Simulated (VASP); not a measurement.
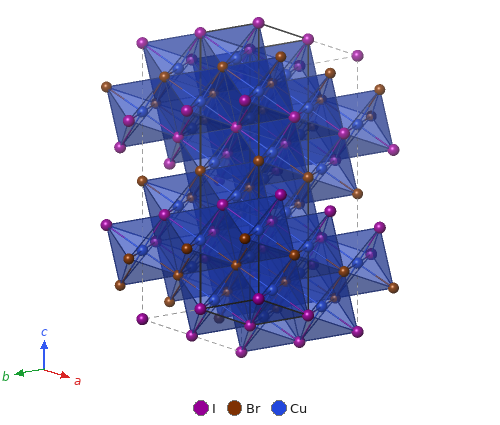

Polyhedra are drawn about Cu (bonds: Br–Cu below 3.1 Å and Cu–I below 3.1 Å); other atoms are plain spheres.

Cu2IBr (space group R-3m, No. 166). Coordinates: a cell listed in the Materials Project, as set up for an electronic-structure calculation.

What figure surrounds each Cu atom, and what does it share with the other drawn polyhedra?

Cu: CuI3Br3 octahedron, sharing edges with twelve neighbours and corners with six neighbours.

How do these polyhedra hang together as a whole?

They form a three-dimensional framework of corner- and edge-sharing octahedra.

The PBE single point behind this (4 atoms in its input) took 4 min of wall time on one MPI rank of Intel Xeon 6975P-C (Granite Rapids). Launch command: `mpirun -np 1 vasp_std > vasp.out`. The host was shared, so the time is rough.
